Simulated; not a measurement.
C: several calculations on one system

Part 1: Relaxation

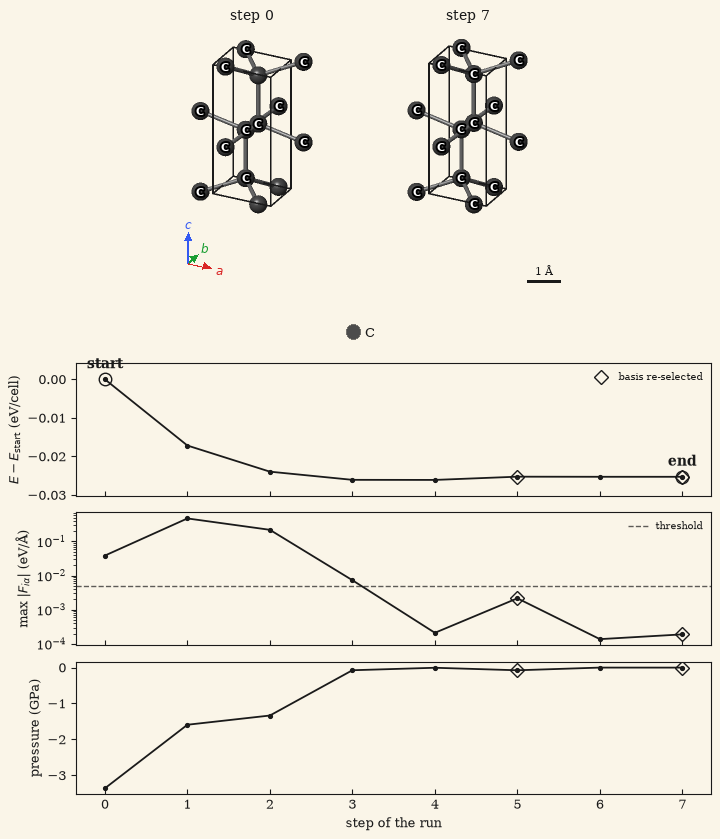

First and last geometry of a relaxation of crystalline C (set up in P6_3/mmc), with the history of the run. A ball-and-stick model of the cell of the calculation, seen slightly off an axis.

The calculation used DFT PBEsol, scalar-relativistic, plane waves, PAW; settings changed.

The input:
```yaml
crystal:
  lattice:
    - [2.5220988435, 0.0, 0.0]
    - [-1.2610494217, 2.1842016693, 0.0]
    - [0.0, 0.0, 4.1186]
  atoms:
    - { symbol: C, position: [0.3333333333, 0.6666666667, 0.0625] }
    - { symbol: C, position: [0.6666666667, 0.3333333333, 0.5625] }
    - { symbol: C, position: [0.3333333333, 0.6666666667, 0.4375] }
    - { symbol: C, position: [0.6666666667, 0.3333333333, 0.9375] }
basis:
  ecutwfc: 420
kpoints:
  mp_grid: { grid: [12, 12, 6] }
hamiltonian:
  xc: pbesol
scf:
  occupations: { method: gaussian, width: 0.02 }
  eigensolver: { kind: davidson }
  mixing: { algorithm: broyden, beta: 0.05, ndim: 8 }
output:
  forces: true
  eigenvalues: true
  stress: true
relax:
  adjacent_minimum: "off"
  f_tol: 0.005
  max_steps: 80
  cell: { stress_tol: 0.05 }
```

Run as
```bash
dft run input.yaml --threads 4 --pin off --max-ram 10240MiB --backend cpu --events-out ev --progress --plain --runs-dir out
```

Q: What do the curves and the structures tell?

A: It converged. The energy falls by 25.3 meV per cell of the calculation in 5 accepted moves (7 points after the start). Largest force component: 0.038 eV/Å at the start, 0.00019 eV/Å at the end. Pressure: −3.36 GPa at the start and 0.00 GPa at the end. At 2 points the geometry stayed and the basis and grid were re-selected for the new cell (energy shift of 0.8 meV per cell of the calculation at most each time). No atom moves by more than 0.005 Å relative to the cell. The drawn cell changes as follows: a = b 2.522 → 2.499 Å (−0.9 %), c 4.119 → 4.161 Å (+1.0 %); the volume changes by −0.8 %. Among the contacts that change: C1–C3 1.544 → 1.558 Å, C1–C4 1.544 → 1.534 Å. The space group stays P6_3/mmc (No. 194).

Part 2: Relaxation

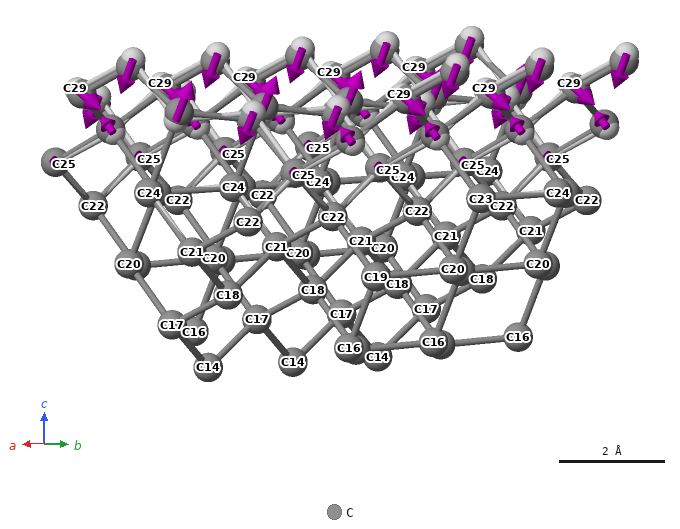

This is a relaxation of a slab of composition C (cut from the P6_3/mmc phase). The starting structure is drawn faded, the final one solid; purple arrows show the displacements, 5 times their true length.

Style: ball-and-stick. Shown: the atoms within 5.8 Å of the atom that moves most (axes of the 3 × 1 repeat of the cell, outlined in the plane, without the vacuum (origin shifted)), from a free direction.

Case: (1 0 2) slab, atoms relaxed. The slab is the (1 0 2) face of C.

Computed with DFT PBEsol, scalar-relativistic, plane waves, PAW.

The input:
```yaml
crystal:
  lattice:
    - [2.4988149677, 0.0, 0.0]
    - [0.0, 6.0037306975, 0.0]
    - [0.0, 0.0, 26.1214698869]
  atoms:
    - { symbol: C, position: [0.5, 0.6430670078, 0.2871201365] }
    - { symbol: C, position: [0.5, 0.8766262055, 0.3109738351] }
    - { symbol: C, position: [0.0, 0.3162980789, 0.3253969011] }
    - { symbol: C, position: [0.5, 0.463241741, 0.3301122174] }
    - { symbol: C, position: [0.0, 0.9029136144, 0.3445352834] }
    - { symbol: C, position: [0.0, 0.1364728121, 0.368388982] }
    - { symbol: C, position: [0.5, 0.5761446855, 0.382812048] }
    - { symbol: C, position: [0.0, 0.7230883477, 0.3875273643] }
    - { symbol: C, position: [0.5, 0.1627602211, 0.4019504303] }
    - { symbol: C, position: [0.5, 0.3963194188, 0.4258041289] }
    - { symbol: C, position: [0.0, 0.8359912922, 0.440227195] }
    - { symbol: C, position: [0.5, 0.9829349543, 0.4449425112] }
    - { symbol: C, position: [0.0, 0.4226068277, 0.4593655773] }
    - { symbol: C, position: [0.0, 0.6561660254, 0.4832192758] }
    - { symbol: C, position: [0.5, 0.0958378988, 0.4976423419] }
    - { symbol: C, position: [0.0, 0.2427815609, 0.5023576581] }
    - { symbol: C, position: [0.5, 0.6824534343, 0.5167807242] }
    - { symbol: C, position: [0.5, 0.916012632, 0.5406344227] }
    - { symbol: C, position: [0.0, 0.3556845054, 0.5550574888] }
    - { symbol: C, position: [0.5, 0.5026281676, 0.559772805] }
    - { symbol: C, position: [0.0, 0.942300041, 0.5741958711] }
    - { symbol: C, position: [0.0, 0.1758592387, 0.5980495697] }
    - { symbol: C, position: [0.5, 0.6155311121, 0.6124726357] }
    - { symbol: C, position: [0.0, 0.7624747742, 0.617187952] }
    - { symbol: C, position: [0.5, 0.2021466476, 0.631611018] }
    - { symbol: C, position: [0.5, 0.4357058453, 0.6554647166] }
    - { symbol: C, position: [0.0, 0.8753777187, 0.6698877826] }
    - { symbol: C, position: [0.5, 0.0223213809, 0.6746030989] }
    - { symbol: C, position: [0.0, 0.4619932543, 0.6890261649] }
    - { symbol: C, position: [0.0, 0.6955524519, 0.7128798635] }
basis:
  ecutwfc: 420
kpoints:
  mp_grid: { grid: [11, 5, 1] }
hamiltonian:
  xc: pbesol
scf:
  occupations: { method: gaussian, width: 0.05 }
output:
  forces: true
  eigenvalues: true
  write_density: true
  write_potential: true
  elf: true
  volumetric_format: npy
relax:
  adjacent_minimum: "off"
  f_tol: 0.02
  max_steps: 60
efield:
  axis: 3
  dipole_correction: true
  ramp_width: 0.04
```

Run as
```bash
dft run input.yaml --threads 4 --pin off --max-ram 10240MiB --backend cpu --events-out ev --progress --plain --runs-dir out
```

**What did the optimiser do to the structure, and how much energy did it gain?**

The largest moves relative to the structure's centre, 0.17 Å, are those of C4 and C27. C27 goes at 27° to the normal (+c side). The cell stays as it was. Near-neighbour distances that change, for instance: C24–C27 1.534 → 1.736 Å, C29–C30 1.534 → 1.341 Å, C23–C26 1.558 → 1.648 Å, C27–C28 1.534 → 1.460 Å. Among the angles between lasting bonds that change: C24–C27–C28 109.0° → 97.1°, C24–C27–C30 109.9° → 98.3°, C27–C30–C29 109.9° → 120.9°. The energy falls by 2.946 eV per cell of the calculation in 7 accepted moves (8 points after the start). Largest force component: 4.9 eV/Å at the start, 0.005 eV/Å at the end. The line search rejected the trial step at point 3 of the run, counted from 0.

Part 3: A change

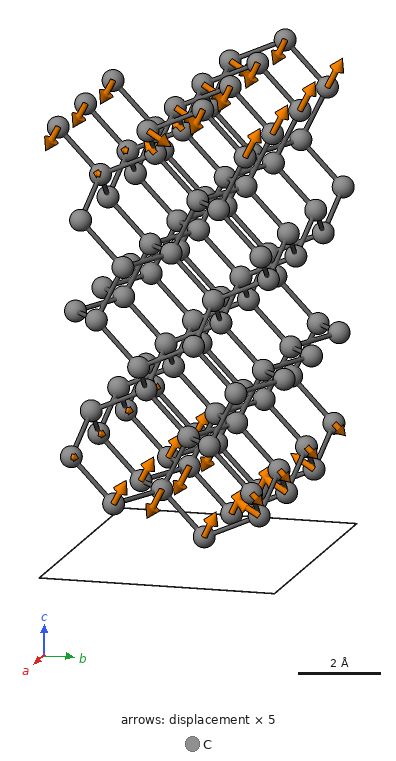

A (1 0 2) slab of C as cut from the relaxed bulk. The orange arrows show how the atoms are displaced, magnified 5 times. A ball-and-stick model of the 3 × 1 repeat of the cell, outlined in the plane, without the vacuum, seen slightly off an axis.

These are results of DFT PBEsol, scalar-relativistic, plane waves, PAW, not measurements. (plane-wave cutoff 420 eV; occupations gaussian; no spin polarisation) The k-mesh is chosen for each cell (12×12×6, 11×5×1). Smearing widths differ between the runs.

> Describe the change and its computed effect.

The atoms of the slab are relaxed at the bulk's in-plane cell. The surface energy (mean of the two faces) falls from 8.29 to 6.72 J/m². The top spacing, between the C and C planes, goes from 0.62 to 0.56 Å (−9.7 %), the bottom one (C to C) from 0.62 to 0.56 Å (−9.7 %). The cell doesn't change. The largest moves relative to the structure's centre, 0.17 Å, are those of C atoms. Among the bonded contacts that change: C–C 1.534 → 1.341 to 1.736 Å, C–C 1.558 → 1.478 to 1.648 Å.

Wall-clock times with 30 atoms in the input, where recorded: PBEsol single point, 25 s; PBEsol relaxation, 4.5 min. They ran on 4 threads of AMD EPYC 7R43 (Zen 3). This isn't a like-for-like benchmark. The hosts were shared, so the times are rough. The program was a development build.
